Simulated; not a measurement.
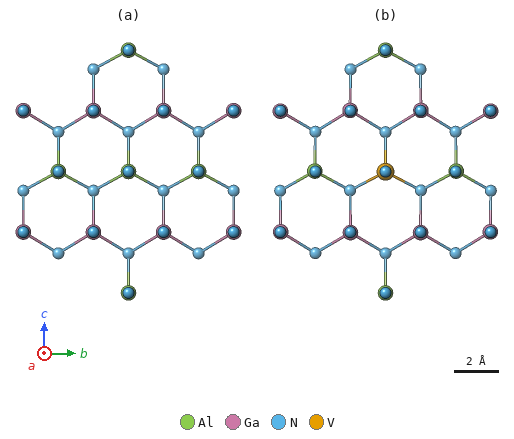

Left: perfect AlGa$_{3}$N$_{4}$. Right: the same region with one point defect, after relaxing the atoms in a supercell of 32 sites. A ball-and-stick model of the atoms within 6.0 Å of one point, in a slice 5.0 Å thick across the line of sight, seen along the a axis.

Theory: DFT PBE, scalar-relativistic, plane waves, PAW. (plane-wave cutoff 420 eV; k-point mesh 2 × 2 × 2; occupations gaussian; smearing width 0.01 eV; mesh shifted by (0.5, 0.5, 0.5); collinear spin) The cell is small and the k-mesh coarse, so the numbers are rough. A uniform background neutralises the charged cell. The axes drawn are those of the host's conventional cell.

**What kind of defect was made?**

An aluminium atom is replaced by vanadium.

The charge state of the cell is +1.

**How does the lattice respond?**

In the host the Al atom has 4 N at 1.91 to 1.92 Å; the V atom ends with 4 N at 1.91 Å. Of the host's atoms, an aluminium atom moves furthest from its site, by 0.04 Å. The cell's net moment is 1.00 μB.

Wall-clock times with 32 atoms in the input, where recorded: PBE single point, 6.3 s on 4 threads of AMD EPYC 7B13 (Zen 3); PBE relaxation, 1.9 min on 4 threads of Arm Neoverse V2. This isn't a like-for-like benchmark. The machines were shared, and the program was a development build.
